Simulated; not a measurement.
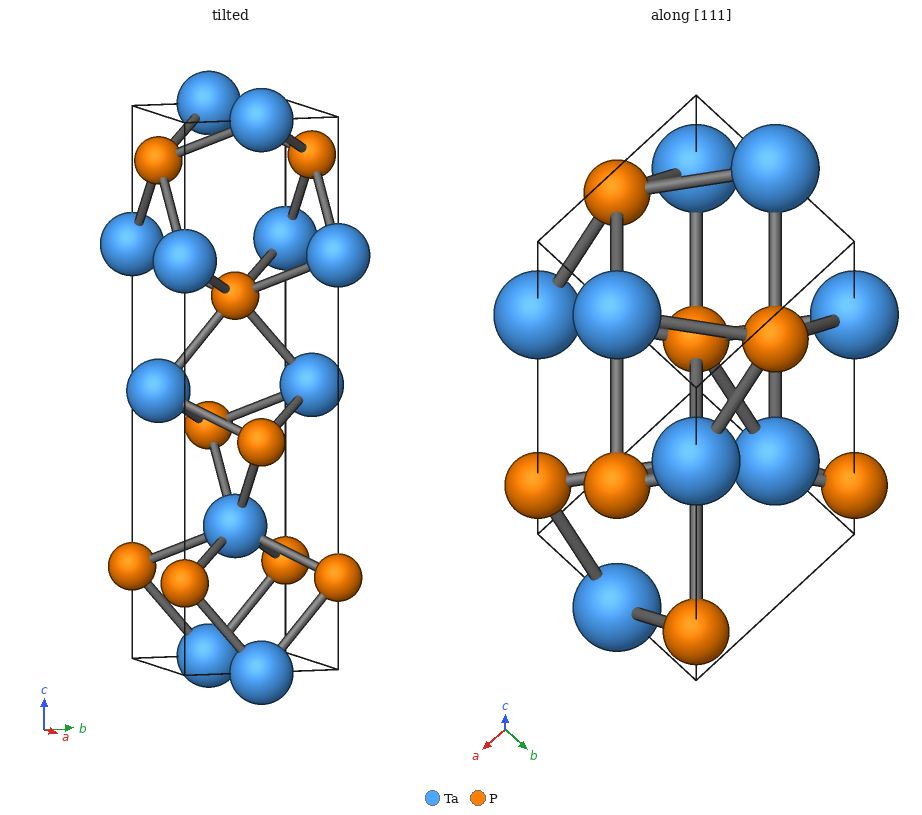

Ball-and-stick representation of a periodic structure, projected slightly off an axis and along [111]. Lines trace the edges of the conventional unit cell. Cell: a = 3.325 Å, b = 3.325 Å, c = 11.401 Å, α = 90.00°, β = 90.00°, γ = 90.00°.

Characterise what is shown.

- It has the composition TaP.
- The symmetry is that of I4_1md (No. 109), on a body-centred tetragonal lattice.
- The cell holds 8 atoms (4 Ta, 4 P), Z = 4.
- Around each Ta lie six P in a trigonal prismatic arrangement at about 2.5 Å. Each P has six Ta in a trigonal prismatic arrangement at about 2.5 Å. Not all metal-metal contacts are counted.
- The bonds build a three-dimensional framework.

The initial geometry was a structure listed in the Materials Project. Earlier steps of the study may have refined or changed the cell and positions. It went into a calculation with the program.

Timing: the r2SCAN single point behind this (4 atoms in its input) took 17 s of wall time on one thread of Arm Neoverse V2. The host was shared, so the time is rough. The program was a development build.
